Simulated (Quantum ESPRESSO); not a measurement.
Electronic-structure run of ZrSe2 (part 1 of 3)

The run: band-structure run of ZrSe2 (P-3m1, 3 atoms in the cell). Method and program: Kohn-Sham DFT of a periodic cell, r2SCAN, SG15 PBE 1.2, no spin polarisation (Quantum ESPRESSO 7.5).

The structure derives from an entry of the Crystallography Open Database.

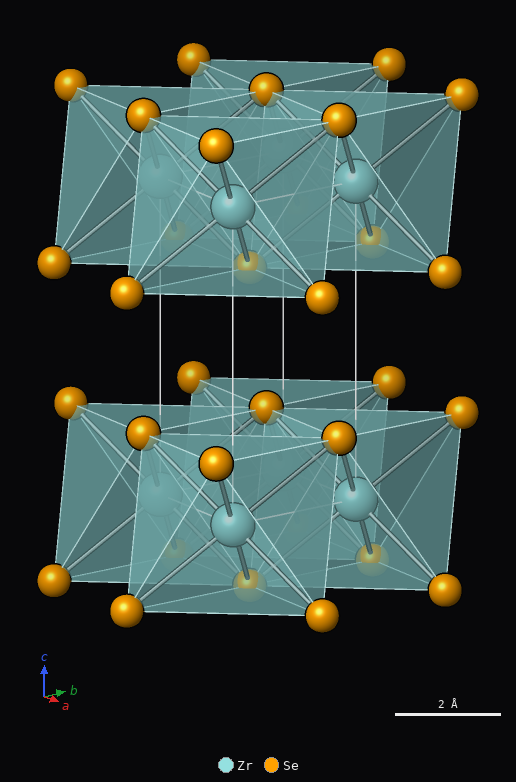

*The input geometry (polyhedral view of the cell of the calculation, seen slightly off an axis; polyhedra are completed across the faces of the cell).*

### Input file
```
&CONTROL
  calculation = 'scf'
  prefix = 'pwscf'
  outdir = './tmp'
  pseudo_dir = './pseudo'
  tprnfor = .true.
  tstress = .true.
  disk_io = 'low'
/
&SYSTEM
  ibrav = 0
  celldm(1) = 8
  nat = 3
  ntyp = 2
  ecutwfc = 70
  nbnd = 19
  input_dft = 'r2scan'
  occupations = 'smearing'
  smearing = 'fd'
  degauss = 0.00367493
  nosym = .true.
/
&ELECTRONS
  conv_thr = 1d-08
  electron_maxstep = 120
  mixing_beta = 0.5
/
ATOMIC_SPECIES
Zr    91.2240 Zr_ONCV_PBE-1.2.upf
Se    78.9710 Se_ONCV_PBE-1.2.upf
CELL_PARAMETERS alat
  0.8971474776661   0.0000000000000   0.0000000000000
 -0.4485737388330   0.7769525066063   0.0000000000000
  0.0000000000000   0.0000000000000   1.4626480204603
ATOMIC_POSITIONS crystal
Zr     0.0000000000    0.0000000000    0.0000000000
Se     0.6666666667    0.3333333333    0.7500000000
Se     0.3333333333    0.6666666667    0.2500000000
K_POINTS automatic
6 6 4 0 0 0
```

### File pp_density.in
```
&INPUTPP
  prefix = 'pwscf'
  outdir = './tmp'
  filplot = 'density.dat'
  plot_num = 0
/
&PLOT
  nfile = 1
  filepp(1) = 'density.dat'
  iflag = 3
  output_format = 6
  fileout = 'density.cube'
/
```

### File pp_potential.in
```
&INPUTPP
  prefix = 'pwscf'
  outdir = './tmp'
  filplot = 'potential.dat'
  plot_num = 11
/
&PLOT
  nfile = 1
  filepp(1) = 'potential.dat'
  iflag = 3
  output_format = 6
  fileout = 'potential.cube'
/
```

### File pp_elf.in
```
&INPUTPP
  prefix = 'pwscf'
  outdir = './tmp'
  filplot = 'elf.dat'
  plot_num = 8
/
&PLOT
  nfile = 1
  filepp(1) = 'elf.dat'
  iflag = 3
  output_format = 6
  fileout = 'elf.cube'
/
```

### File bands.in
```
&CONTROL
  calculation = 'bands'
  prefix = 'pwscf'
  outdir = './tmp'
  pseudo_dir = './pseudo'
  disk_io = 'low'
  verbosity = 'high'
/
&SYSTEM
  ibrav = 0
  celldm(1) = 8
  nat = 3
  ntyp = 2
  ecutwfc = 70
  nbnd = 19
  input_dft = 'r2scan'
  occupations = 'smearing'
  smearing = 'fd'
  degauss = 0.00367493
  nosym = .true.
/
&ELECTRONS
  conv_thr = 1d-08
  electron_maxstep = 120
  mixing_beta = 0.5
  diago_full_acc = .true.
  startingwfc = 'random'
/
ATOMIC_SPECIES
Zr    91.2240 Zr_ONCV_PBE-1.2.upf
Se    78.9710 Se_ONCV_PBE-1.2.upf
CELL_PARAMETERS alat
  0.8971474776661   0.0000000000000   0.0000000000000
 -0.4485737388330   0.7769525066063   0.0000000000000
  0.0000000000000   0.0000000000000   1.4626480204603
ATOMIC_POSITIONS crystal
Zr     0.0000000000    0.0000000000    0.0000000000
Se     0.6666666667    0.3333333333    0.7500000000
Se     0.3333333333    0.6666666667    0.2500000000
K_POINTS crystal
60
 0.0000000000  0.0000000000  0.0000000000 1
 0.0625000000  0.0000000000  0.0000000000 1
 0.1250000000  0.0000000000  0.0000000000 1
 0.1875000000  0.0000000000  0.0000000000 1
 0.2500000000  0.0000000000  0.0000000000 1
 0.3125000000  0.0000000000  0.0000000000 1
 0.3750000000  0.0000000000  0.0000000000 1
 0.4375000000  0.0000000000  0.0000000000 1
 0.5000000000  0.0000000000  0.0000000000 1
 0.4583333333  0.0833333333  0.0000000000 1
 0.4166666667  0.1666666667  0.0000000000 1
 0.3750000000  0.2500000000  0.0000000000 1
 0.3333333333  0.3333333333  0.0000000000 1
 0.2962962963  0.2962962963  0.0000000000 1
 0.2592592593  0.2592592593  0.0000000000 1
 0.2222222222  0.2222222222  0.0000000000 1
 0.1851851852  0.1851851852  0.0000000000 1
 0.1481481481  0.1481481481  0.0000000000 1
 0.1111111111  0.1111111111  0.0000000000 1
 0.0740740741  0.0740740741  0.0000000000 1
 0.0370370370  0.0370370370  0.0000000000 1
 0.0000000000  0.0000000000  0.0000000000 1
 0.0000000000  0.0000000000  0.1250000000 1
 0.0000000000  0.0000000000  0.2500000000 1
 0.0000000000  0.0000000000  0.3750000000 1
 0.0000000000  0.0000000000  0.5000000000 1
 0.0625000000  0.0000000000  0.5000000000 1
 0.1250000000  0.0000000000  0.5000000000 1
 0.1875000000  0.0000000000  0.5000000000 1
 0.2500000000  0.0000000000  0.5000000000 1
 0.3125000000  0.0000000000  0.5000000000 1
 0.3750000000  0.0000000000  0.5000000000 1
 0.4375000000  0.0000000000  0.5000000000 1
 0.5000000000  0.0000000000  0.5000000000 1
 0.4666666667  0.0666666667  0.5000000000 1
 0.4333333333  0.1333333333  0.5000000000 1
 0.4000000000  0.2000000000  0.5000000000 1
 0.3666666667  0.2666666667  0.5000000000 1
 0.3333333333  0.3333333333  0.5000000000 1
 0.3000000000  0.3000000000  0.5000000000 1
 0.2666666667  0.2666666667  0.5000000000 1
 0.2333333333  0.2333333333  0.5000000000 1
 0.2000000000  0.2000000000  0.5000000000 1
 0.1666666667  0.1666666667  0.5000000000 1
 0.1333333333  0.1333333333  0.5000000000 1
 0.1000000000  0.1000000000  0.5000000000 1
 0.0666666667  0.0666666667  0.5000000000 1
 0.0333333333  0.0333333333  0.5000000000 1
 0.0000000000  0.0000000000  0.5000000000 1
 0.5000000000  0.0000000000  0.5000000000 1
 0.5000000000  0.0000000000  0.4000000000 1
 0.5000000000  0.0000000000  0.3000000000 1
 0.5000000000  0.0000000000  0.2000000000 1
 0.5000000000  0.0000000000  0.1000000000 1
 0.5000000000  0.0000000000  0.0000000000 1
 0.3333333333  0.3333333333  0.0000000000 1
 0.3333333333  0.3333333333  0.1250000000 1
 0.3333333333  0.3333333333  0.2500000000 1
 0.3333333333  0.3333333333  0.3750000000 1
 0.3333333333  0.3333333333  0.5000000000 1
```

Launched with:
```bash
OMP_NUM_THREADS=1 mpirun -n 2 pw.x -nk 2 -in pw.in > pw.out
OMP_NUM_THREADS=1 mpirun -n 1 pp.x -in pp_density.in > pp_density.out
OMP_NUM_THREADS=1 mpirun -n 1 pp.x -in pp_potential.in > pp_potential.out
OMP_NUM_THREADS=1 mpirun -n 1 pp.x -in pp_elf.in > pp_elf.out
OMP_NUM_THREADS=1 mpirun -n 2 pw.x -nk 2 -in bands.in > bands.out
```

### Log
```
This program is part of the open-source Quantum ESPRESSO suite
     for quantum simulation of materials; please cite
         "P. Giannozzi et al., J. Phys.:Condens. Matter 21 395502 (2009);
         "P. Giannozzi et al., J. Phys.:Condens. Matter 29 465901 (2017);
         "P. Giannozzi et al., J. Chem. Phys. 152 154105 (2020);
          URL
     in publications or presentations arising from this work. More details at

     IMPORTANT: XC functional enforced from input :
     Exchange-correlation= R2SCAN
                           (   0   0   0   0   0 497 498)
     Any further DFT definition will be discarded
     Please, verify this is what you really want

     K-points division:     npool     =       2
     Subspace diagonalization in iterative solution of the eigenvalue problem:
     a serial algorithm will be used

     G-vector sticks info
     --------------------
     sticks:   dense  smooth     PW     G-vecs:    dense   smooth      PW
     Sum        1003    1003    313                41289    41289    7079

     Using Slab Decomposition

     bravais-lattice index     =            0
     lattice parameter (alat)  =       8.0000  a.u.
     unit-cell volume          =     521.9971 (a.u.)^3
     number of atoms/cell      =            3
     number of atomic types    =            2
     number of electrons       =        24.00
     number of Kohn-Sham states=           19
     kinetic-energy cutoff     =      70.0000  Ry
     charge density cutoff     =     280.0000  Ry
     scf convergence threshold =      1.0E-08
     mixing beta               =       0.5000
     number of iterations used =            8  plain     mixing
     Exchange-correlation= R2SCAN
                           (   0   0   0   0   0 497 498)

     celldm(1)=   8.000000  celldm(2)=   0.000000  celldm(3)=   0.000000
     celldm(4)=   0.000000  celldm(5)=   0.000000  celldm(6)=   0.000000

     crystal axes: (cart. coord. in units of alat)
               a(1) = (   0.897147   0.000000   0.000000 )
               a(2) = (  -0.448574   0.776953   0.000000 )
               a(3) = (   0.000000   0.000000   1.462648 )

     reciprocal axes: (cart. coord. in units 2 pi/alat)
               b(1) = (  1.114644  0.643540 -0.000000 )
               b(2) = (  0.000000  1.287080  0.000000 )
               b(3) = (  0.000000 -0.000000  0.683691 )

     PseudoPot. # 1 for Zr read from file:
     Zr_ONCV_PBE-1.2.upf
     Pseudo is Norm-conserving, Zval = 12.0
     Generated using ONCVPSP code by D. R. Hamann
     Using radial grid of  602 points,  6 beta functions with:
                l(1) =   0
                l(2) =   0
                l(3) =   1
                l(4) =   1
                l(5) =   2
                l(6) =   2

     PseudoPot. # 2 for Se read from file:
     Se_ONCV_PBE-1.2.upf
     Pseudo is Norm-conserving, Zval =  6.0
     Generated using ONCVPSP code by D. R. Hamann
     Using radial grid of  602 points,  6 beta functions with:
                l(1) =   0
                l(2) =   0
                l(3) =   1
                l(4) =   1
                l(5) =   2
                l(6) =   2

     atomic species   valence    mass     pseudopotential
     Zr               12.00    91.22400     Zr( 1.00)
     Se                6.00    78.97100     Se( 1.00)

     No symmetry found

   Cartesian axes

     site n.     atom                  positions (alat units)
         1        Zr     tau(   1) = (   0.0000000   0.0000000   0.0000000  )
         2        Se     tau(   2) = (   0.4485737   0.2589842   1.0969860  )
         3        Se     tau(   3) = (  -0.0000000   0.5179683   0.3656620  )

     number of k points=    76  Fermi-Dirac smearing, width (Ry)=  0.0037
                       cart. coord. in units 2pi/alat
        k(    1) = (   0.0000000   0.0000000   0.0000000), wk =   0.0138889
        k(    2) = (   0.0000000   0.0000000   0.1709229), wk =   0.0277778
        k(    3) = (   0.0000000   0.0000000  -0.3418457), wk =   0.0138889
        k(    4) = (   0.0000000   0.2145133   0.0000000), wk =   0.0277778
        k(    5) = (   0.0000000   0.2145133   0.1709229), wk =   0.0277778
        k(    6) = (   0.0000000   0.2145133  -0.3418457), wk =   0.0277778
        k(    7) = (   0.0000000   0.2145133  -0.1709229), wk =   0.0277778
        k(    8) = (   0.0000000   0.4290267   0.0000000), wk =   0.0277778
        k(    9) = (   0.0000000   0.4290267   0.1709229), wk =   0.0277778
        k(   10) = (   0.0000000   0.4290267  -0.3418457), wk =   0.0277778
        k(   11) = (   0.0000000   0.4290267  -0.1709229), wk =   0.0277778
        k(   12) = (   0.0000000  -0.6435400   0.0000000), wk =   0.0138889
        k(   13) = (   0.0000000  -0.6435400   0.1709229), wk =   0.0277778
        k(   14) = (   0.0000000  -0.6435400  -0.3418457), wk =   0.0138889
        k(   15) = (   0.1857740   0.1072567   0.0000000), wk =   0.0277778
        k(   16) = (   0.1857740   0.1072567   0.1709229), wk =   0.0277778
        k(   17) = (   0.1857740   0.1072567  -0.3418457), wk =   0.0277778
        k(   18) = (   0.1857740   0.1072567  -0.1709229), wk =   0.0277778
        k(   19) = (   0.1857740   0.3217700   0.0000000), wk =   0.0277778
        k(   20) = (   0.1857740   0.3217700   0.1709229), wk =   0.0277778
        k(   21) = (   0.1857740   0.3217700  -0.3418457), wk =   0.0277778
        k(   22) = (   0.1857740   0.3217700  -0.1709229), wk =   0.0277778
        k(   23) = (   0.1857740   0.5362833   0.0000000), wk =   0.0277778
        k(   24) = (   0.1857740   0.5362833   0.1709229), wk =   0.0277778
        k(   25) = (   0.1857740   0.5362833  -0.3418457), wk =   0.0277778
        k(   26) = (   0.1857740   0.5362833  -0.1709229), wk =   0.0277778
        k(   27) = (   0.1857740  -0.5362833   0.0000000), wk =   0.0277778
        k(   28) = (   0.1857740  -0.5362833   0.1709229), wk =   0.0277778
        k(   29) = (   0.1857740  -0.5362833  -0.3418457), wk =   0.0277778
        k(   30) = (   0.1857740  -0.5362833  -0.1709229), wk =   0.0277778
        k(   31) = (   0.1857740  -0.3217700   0.0000000), wk =   0.0277778
        k(   32) = (   0.1857740  -0.3217700   0.1709229), wk =   0.0277778
        k(   33) = (   0.1857740  -0.3217700  -0.3418457), wk =   0.0277778
        k(   34) = (   0.1857740  -0.3217700  -0.1709229), wk =   0.0277778
        k(   35) = (   0.1857740  -0.1072567   0.0000000), wk =   0.0277778
        k(   36) = (   0.1857740  -0.1072567   0.1709229), wk =   0.0277778
        k(   37) = (   0.1857740  -0.1072567  -0.3418457), wk =   0.0277778
        k(   38) = (   0.1857740  -0.1072567  -0.1709229), wk =   0.0277778
        k(   39) = (   0.3715480   0.2145133   0.0000000), wk =   0.0277778
        k(   40) = (   0.3715480   0.2145133   0.1709229), wk =   0.0277778
        k(   41) = (   0.3715480   0.2145133  -0.3418457), wk =   0.0277778
        k(   42) = (   0.3715480   0.2145133  -0.1709229), wk =   0.0277778
        k(   43) = (   0.3715480   0.4290267   0.0000000), wk =   0.0277778
        k(   44) = (   0.3715480   0.4290267   0.1709229), wk =   0.0277778
        k(   45) = (   0.3715480   0.4290267  -0.3418457), wk =   0.0277778
        k(   46) = (   0.3715480   0.4290267  -0.1709229), wk =   0.0277778
        k(   47) = (   0.3715480   0.6435400   0.0000000), wk =   0.0277778
        k(   48) = (   0.3715480   0.6435400   0.1709229), wk =   0.0277778
        k(   49) = (   0.3715480   0.6435400  -0.3418457), wk =   0.0277778
        k(   50) = (   0.3715480   0.6435400  -0.1709229), wk =   0.0277778
        k(   51) = (   0.3715480  -0.4290267   0.0000000), wk =   0.0277778
        k(   52) = (   0.3715480  -0.4290267   0.1709229), wk =   0.0277778
        k(   53) = (   0.3715480  -0.4290267  -0.3418457), wk =   0.0277778
        k(   54) = (   0.3715480  -0.4290267  -0.1709229), wk =   0.0277778
        k(   55) = (   0.3715480  -0.2145133   0.0000000), wk =   0.0277778
        k(   56) = (   0.3715480  -0.2145133   0.1709229), wk =   0.0277778
        k(   57) = (   0.3715480  -0.2145133  -0.3418457), wk =   0.0277778
        k(   58) = (   0.3715480  -0.2145133  -0.1709229), wk =   0.0277778
        k(   59) = (   0.3715480  -0.0000000   0.0000000), wk =   0.0277778
        k(   60) = (   0.3715480  -0.0000000   0.1709229), wk =   0.0277778
        k(   61) = (   0.3715480  -0.0000000  -0.3418457), wk =   0.0277778
        k(   62) = (   0.3715480  -0.0000000  -0.1709229), wk =   0.0277778
        k(   63) = (  -0.5573220  -0.3217700   0.0000000), wk =   0.0138889
        k(   64) = (  -0.5573220  -0.3217700   0.1709229), wk =   0.0277778
        k(   65) = (  -0.5573220  -0.3217700  -0.3418457), wk =   0.0138889
        k(   66) = (  -0.5573220  -0.1072567   0.0000000), wk =   0.0277778
        k(   67) = (  -0.5573220  -0.1072567   0.1709229), wk =   0.0277778
        k(   68) = (  -0.5573220  -0.1072567  -0.3418457), wk =   0.0277778
        k(   69) = (  -0.5573220  -0.1072567  -0.1709229), wk =   0.0277778
        k(   70) = (  -0.5573220   0.1072567   0.0000000), wk =   0.0277778
        k(   71) = (  -0.5573220   0.1072567   0.1709229), wk =   0.0277778
        k(   72) = (  -0.5573220   0.1072567  -0.3418457), wk =   0.0277778
        k(   73) = (  -0.5573220   0.1072567  -0.1709229), wk =   0.0277778
        k(   74) = (  -0.5573220  -0.9653100   0.0000000), wk =   0.0138889
        k(   75) = (  -0.5573220  -0.9653100   0.1709229), wk =   0.0277778
        k(   76) = (  -0.5573220  -0.9653100  -0.3418457), wk =   0.0138889

     Dense  grid:    41289 G-vectors     FFT dimensions: (  40,  40,  64)

     WARNING: libxc functional with ID  497 depends
      on external parameters: check the user_guide of
      QE if you need to modify them or to check their
      default values.

     WARNING: libxc functional with ID  498 depends
      on external parameters: check the user_guide of
      QE if you need to modify them or to check their
      default values.

     Initial potential from superposition of free atoms

     starting charge      23.8114, renormalised to      24.0000
     Starting wfcs are random

     Self-consistent Calculation

     iteration #  1     ecut=    70.00 Ry     beta= 0.50
     Davidson diagonalization with overlap
     ethr =  1.00E-02,  avg # of iterations =  9.3

     total energy              =    -132.93118130 Ry
     estimated scf accuracy    <       2.93861307 Ry
```

Cost: the r2SCAN band structure behind this (3 atoms in its input) took 5.2 min on 2 MPI ranks of Arm Neoverse V1. The host was shared with other jobs.
